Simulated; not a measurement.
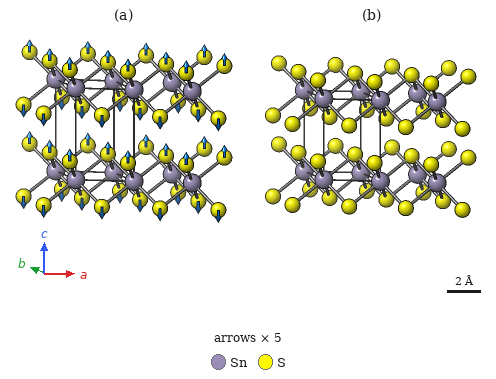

The structure of a crystal of SnS2 (set up in P-3m1) before (left) and after (right) a relaxation, at one scale. The blue arrows give the displacements (the part carried along by the change of the cell is left out), magnified 5 times.

The picture is a ball-and-stick view of the cell of the calculation, repeated 2 × 1 × 1 with one cell outlined, seen slightly off an axis.

Case: relaxed at 12 GPa.

Method: DFT LDA, scalar-relativistic, plane waves, PAW. (plane-wave cutoff 420 eV; k-point mesh 12 × 12 × 6; occupations fixed; target pressure 12 GPa; no spin polarisation; cell and atoms relaxed; force threshold 0.001 eV/Å; at most 60 steps)

**Describe what moved and what it gained.**

Over 7 accepted moves (9 points after the start) the energy rises by 101 meV per atom. With the target pressure of 12 GPa, the enthalpy E + pV changes by −165 meV per atom. The largest force component goes from 0.00031 to under 0.0001 eV/Å. The pressure goes from 0.00 to 12.01 GPa. At 2 points the geometry stayed and the basis and grid were re-selected for the new cell (energy shift of 0.9 meV per atom at most each time). The largest moves relative to the cell, 0.16 Å, are those of S atoms. Sn stays in place. The volume changes by −16.4 %, with a = b 3.632 → 3.534 Å (−2.7 %), c 5.699 → 5.037 Å (−11.6 %). Among the contacts that change: S–Sn 2.559 → 2.508 Å. The space group stays P-3m1 (No. 164).

Run time: the LDA cell relaxation behind this (3 atoms in its input) took 79 s of wall time on one thread of Intel Xeon Platinum 8259CL (Skylake/Cascade Lake), with a peak memory of 0.42 GiB. Launch command: `dft run input.yaml --threads 1 --pin off --max-ram 3072MiB --backend cpu --events-out ev --progress --plain --runs-dir out`. The host was shared, and the program was a development build.
